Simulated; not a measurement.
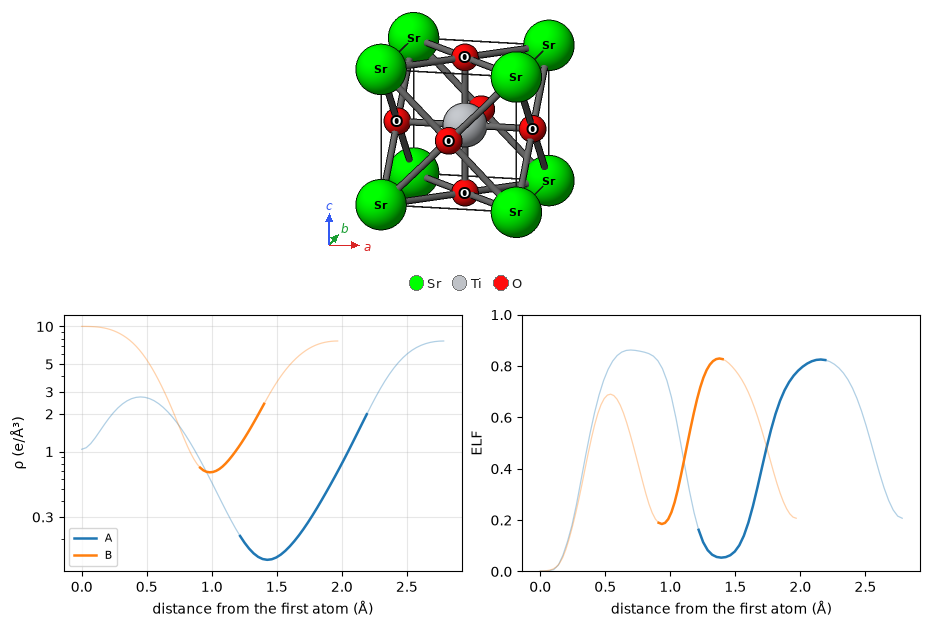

Figure 1: SrTiO3. Valence electron density and electron localisation function along straight lines between neighbouring atoms. Thin, pale parts lie inside the atomic spheres. The structure is drawn too.

Space group Pm-3m; a structure from a database of computed crystals, not necessarily the ambient phase; computed without spin polarisation.

Method: DFT PBE, scalar-relativistic, plane waves, PAW.

The density is the valence pseudo-density of a PAW calculation; it isn't the true density close to the nuclei.

> Which curve belongs to which contact (Sr–O and Ti–O)? The first atom named is at distance zero.

Curve A: Sr–O (2.78 Å): the density is about 0.14 e/Å³ at the midpoint; the ELF is about 0.05 at the midpoint: an ionic contact with no shared pair. Curve B: Ti–O (1.97 Å): ρ is about 0.68 e/Å³ halfway; the ELF peaks at about 0.85 in the valence shell of O, 0.6 Å from its nucleus, and is about 0.20 at the midpoint: no shared electron pair shows on this line.

Cost: the PBE cell relaxation behind this (5 atoms in its input) needed 3.1 s of wall time on 8 threads of Arm Neoverse V2, with a peak memory of 0.41 GiB. The host was shared with other jobs. The program was a development build.
